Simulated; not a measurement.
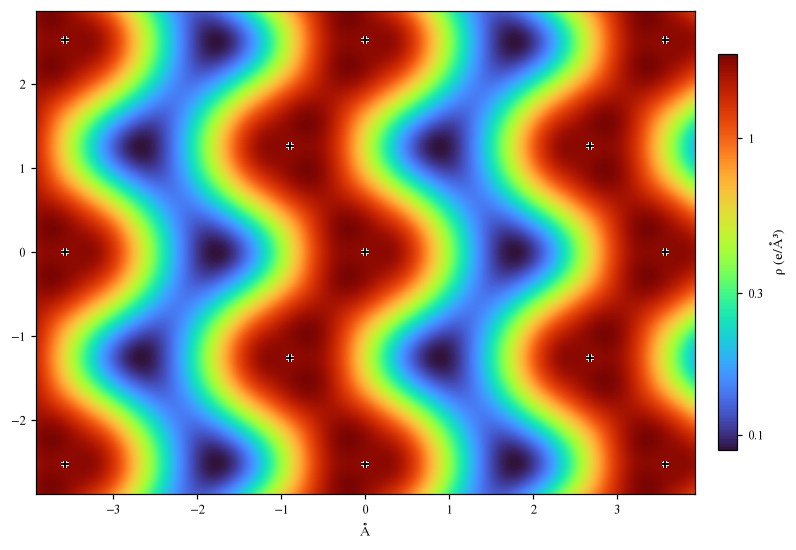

The valence charge density (pseudo) on a plane through atoms (crosses mark nuclei in the plane).

These are results of DFT PBE, scalar-relativistic, plane waves, PAW, not measurements.

Candidates:
A. Nb16H (slab), a = 5.74 Å, b = 5.74 Å, c = 26.02 Å, α = 90.00°, β = 90.00°, γ = 109.47°. Relaxed with some atoms or directions held in place (force components of up to 0.5 eV/Å remain); computed without spin polarisation.
B. Ba8Ti8O23 (cell charge +2, with a compensating background) (cell with a defect), a = 8.04 Å, b = 8.04 Å, c = 8.04 Å, α = 90.00°, β = 90.00°, γ = 90.00°. Computed without spin polarisation.
C. C, a = 3.57 Å, b = 3.57 Å, c = 3.57 Å, α = 90.00°, β = 90.00°, γ = 90.00°. Space group Fd-3m.

Which system is this?

Answer. Candidate C: C on the (110) plane of the conventional cell, which holds C. C–C (1.55 Å): the density is about 1.6 e/Å³ at the midpoint.

Timing: 3 timed runs behind this (inputs of 2 to 39 atoms) took 3.3 s to 2.6 min of wall time each, on 1 to 4 threads of various AMD EPYC, Arm Neoverse and Intel Xeon processors. The hosts were shared, and the program was a development build.
